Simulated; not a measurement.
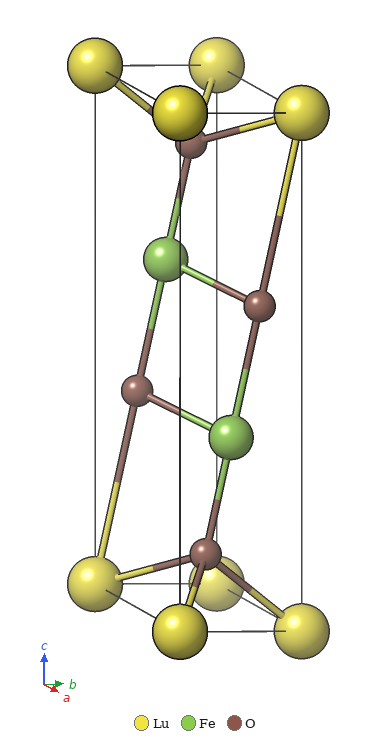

Crystal structure, ball-and-stick style, seen slightly off an axis. The cell (the run's own, in a reduced setting) is drawn as a box.

```
CELL_PARAMETERS angstrom
3.45989 0.00000 0.00000
-1.72995 -2.99636 0.00000
0.00000 1.99757 -8.47392
ATOMIC_POSITIONS crystal
Lu 0.00000 0.00000 0.00000
Fe 0.78482 0.56964 0.35446
Fe 0.21518 0.43036 0.64554
O 0.87190 0.74380 0.61570
O 0.12810 0.25620 0.38430
O 0.70740 0.41480 0.12220
O 0.29260 0.58520 0.87780
```

Theory: DFT, PAW plane waves, r2SCAN+U. Numerical settings: a kinetic-energy cutoff of 500 eV, k-points about 0.35 Å⁻¹ apart, Fermi-Dirac smearing of 0.1 eV, U_eff = 1.40 eV on Fe d, collinear spins.

Q: Predict the magnetic state of this cell.

A: In the lowest state found: ferromagnetic (within this cell). Site moments: 2 Fe +3.7 μB. The net spin moment of the whole cell is 9.0 μB, including what lies between the atoms and on sites without an arrow.

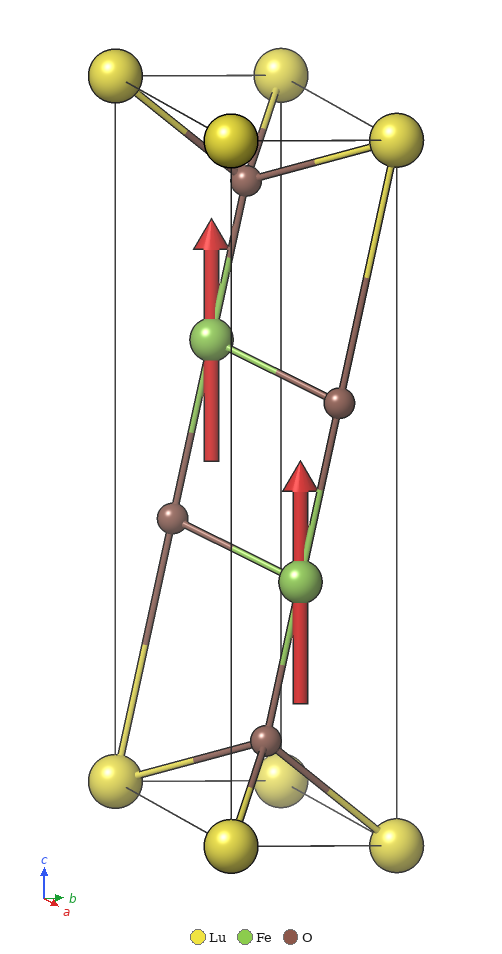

Arrows are the site magnetic moments above 0.25 μB (those induced on non-metal atoms are left out); longer means larger, and red and blue are up and down (without spin-orbit coupling the axis itself is arbitrary).

What is drawn is a structure as deposited in the Crystallography Open Database, scaled to 101.7 % of the listed volume; it hasn't been relaxed. The program was used for an electronic-structure calculation on it.

The run behind this (7 atoms in its input) needed 11 min of wall time on one thread (processor not recorded). The program was a development build.
